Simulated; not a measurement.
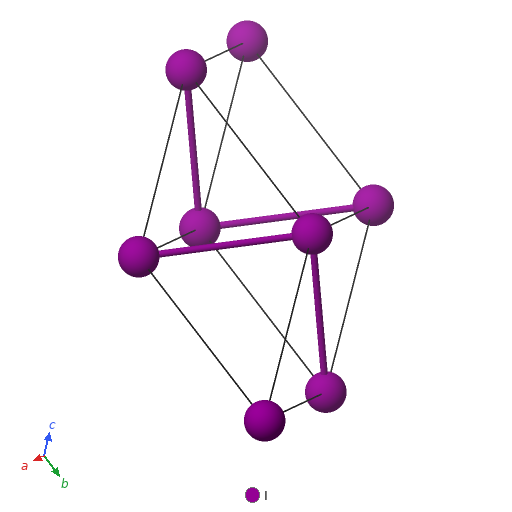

System: I, space group I4/mmm (No. 139). The picture shows the cell.

Structure:
```xyz
1
Lattice="-1.6175 1.6175 4.2648 1.6175 -1.6175 4.2648 1.6175 1.6175 -4.2648" Properties=species:S:1:pos:R:3 pbc="T T T"
I     0.0000    0.0000    0.0000
```

Calculation: deformation of a crystal at fixed volume, lengths along the axis scaled against those across it, fractional coordinates fixed, by plane-wave density functional theory with PAW datasets, free energies less that of the undisturbed cell, pressure positive in compression; scalar-relativistic. Level: LDA, no spin polarisation.

```tsv
setting	value
wave cutoff	420 eV
k mesh	22×22×22
occupations	Gaussian
smearing width	0.15 eV
k shift	(0, 0, 0) (mesh steps)
start	as given
path	tetragonal
axis direction	(0, 0, 1) (Cartesian unit vector)
```

Describe the result: the energy change and pressure against relative axial ratio. The relative axial ratio takes the values 0.85, 0.92, 1.00, 1.10, 1.20.

The energy change is 120 meV/atom at relative axial ratio 0.85 and 59 meV/atom at 1.20; the lowest computed point is at relative axial ratio 1.10 (−1 meV/atom). The pressure rises from −4.787 GPa at relative axial ratio 0.85 to 3.123 GPa at 1.20, and changes sign near 1.09.

```tsv
axial ratio relative to the start	energy change (meV/atom)	pressure (GPa)
0.85	120	-4.787
0.92	46	-3.819
1.00	0	-2.288
1.10	-1	0.163
1.20	59	3.123
```

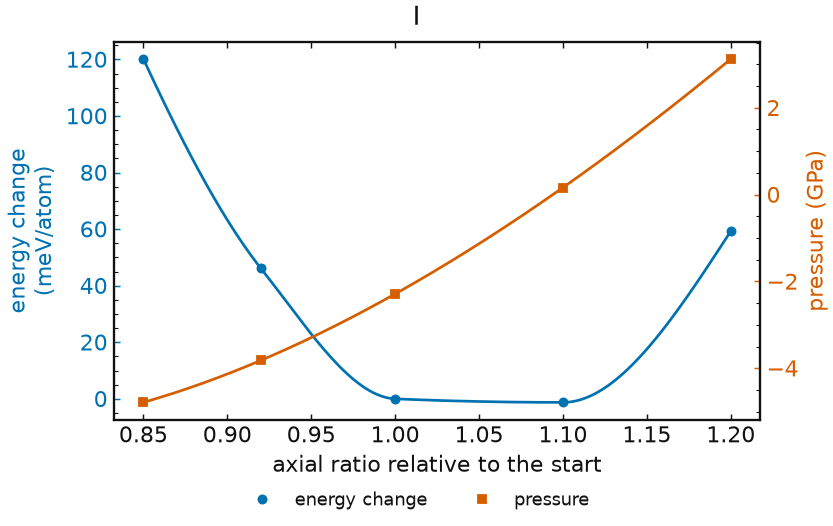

Keep in mind: no spin polarisation, a magnetic state may lie lower; reference crystal is not relaxed; the atomic fractions, and in a volume scan the shape, are frozen while scaling, which makes layered, chain and framework solids too stiff.

Cost: 5 of the runs behind this (LDA single point) took 38 to 56 s of wall time each (median 41 s), on one thread (processor not recorded). The program was a development build.
